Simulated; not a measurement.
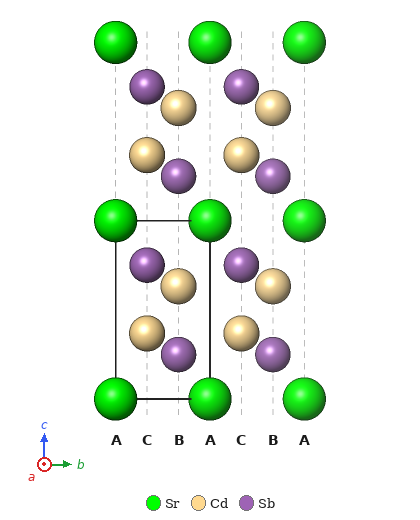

The picture looks along a close-packed row of the hexagonal mesh; c points upwards. The dashed lines mark the three columns A (0, 0), B (1/3, 2/3) and C (2/3, 1/3). The sequence starts with the first layer at or above the cell's origin.

SrCd2Sb2: the geometry relaxed with the program, DFT, PBEsol, plane waves, PAW.

**List the layers of one repeat.**

Sr(A) – Sb(B) – Cd(C) – Cd(B) – Sb(C) (five layers in 7.71 Å).

**How are the Sb layers alone stacked?**

Sb layers alone: BC, the hexagonal close-packed type.

**Which positions between or in the Sb layers do the other atoms fill?**

Cd: two tetrahedral sites; Sr: one octahedral site in each hexagonal cell.
